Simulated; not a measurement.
```cif
data_structure
_symmetry_space_group_name_H-M 'P 1'
_symmetry_Int_Tables_number 1
_cell_length_a 5.1952
_cell_length_b 5.5987
_cell_length_c 27.4958
_cell_angle_alpha 90.000
_cell_angle_beta 90.000
_cell_angle_gamma 117.643
_cell_volume 708.47
loop_
_atom_site_label
_atom_site_type_symbol
_atom_site_fract_x
_atom_site_fract_y
_atom_site_fract_z
_atom_site_occupancy
O1 O 0.86247 0.88582 0.26715 1
Nb1 Nb 0.51703 0.79148 0.29330 1
O2 O 0.24440 0.50300 0.26448 1
Li1 Li 0.19594 0.17416 0.28569 1
O3 O 0.43223 0.06092 0.32716 1
O4 O 0.53460 0.68280 0.35937 1
Li2 Li 0.76982 0.52623 0.38137 1
O5 O 0.90899 0.24259 0.39034 1
Nb2 Nb 0.47573 0.95506 0.39609 1
O6 O 0.08374 0.80898 0.41502 1
O7 O 0.47032 0.28944 0.42778 1
Nb3 Nb 0.06893 0.15374 0.44419 1
O8 O 0.63717 0.87307 0.45345 1
Li3 Li 0.79104 0.58361 0.48354 1
O9 O 0.07684 0.40498 0.49074 1
O10 O 0.10894 0.96657 0.50926 1
Li4 Li 0.39473 0.78794 0.51646 1
O11 O 0.54860 0.49848 0.54655 1
Nb4 Nb 0.11685 0.21781 0.55581 1
O12 O 0.71545 0.08211 0.57222 1
O13 O 0.10204 0.56257 0.58498 1
Nb5 Nb 0.71005 0.41649 0.60391 1
O14 O 0.27678 0.12896 0.60966 1
Li5 Li 0.41595 0.84532 0.61863 1
O15 O 0.65118 0.68875 0.64063 1
O16 O 0.75355 0.31063 0.67284 1
Li6 Li 0.98983 0.19739 0.71431 1
O17 O 0.94138 0.86855 0.73552 1
Nb6 Nb 0.66874 0.58007 0.70670 1
O18 O 0.32331 0.48573 0.73285 1
```

Method: DFT PBEsol, scalar-relativistic, plane waves, PAW.

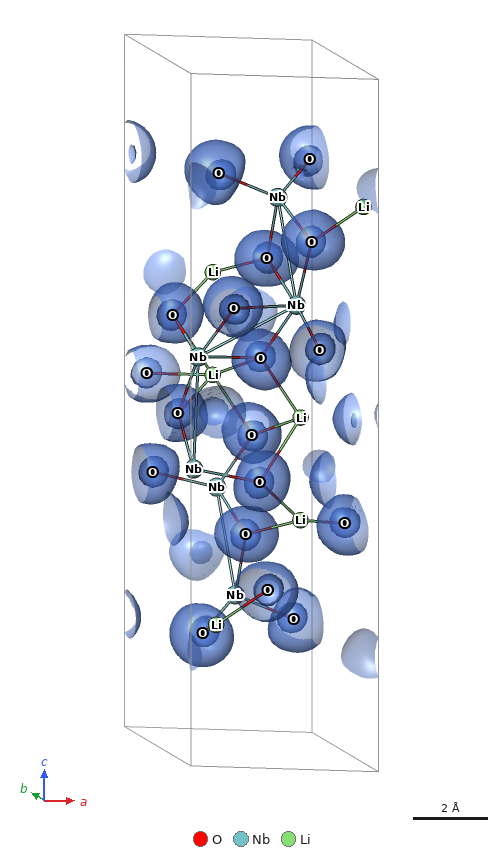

LiNbO3 (slab). Isosurface of the electron localisation function at 0.75 (blue), seen slightly off an axis. Core shells and regions of very low density are left out. Sticks mark near contacts.

Core electrons are frozen (PAW), and the valence fields are smoothed inside the atomic spheres.

Q: What do the ELF domains correspond to?

A: The ELF exceeds this value in 18 regions wrapped around O (the valence shell of each), counted in one cell of 30 atoms. Counts are for one cell; the picture repeats the cell along the surface.

Values along some short contacts:
Nb–O (1.77 Å): the ELF peaks at about 0.75 in the valence shell of O, 0.5 Å from its nucleus, and drops to about 0.35 between the two atoms. Li–O (1.81 Å): the ELF peaks at about 0.85 in the valence shell of O, 0.6 Å from its nucleus, and falls to about 0.05 next to Li; a largely ionic contact.

Time and hardware: the PBEsol relaxation behind this (30 atoms in its input) took 18 min of wall time on 4 threads of Intel Xeon Platinum 8488C (Sapphire Rapids), with a peak memory of 2.9 GiB. The command was `dft run input.yaml --threads 4 --pin off --max-ram 10240MiB --backend cpu --events-out ev --progress --plain --runs-dir out`. The host was shared, and the program was a development build.
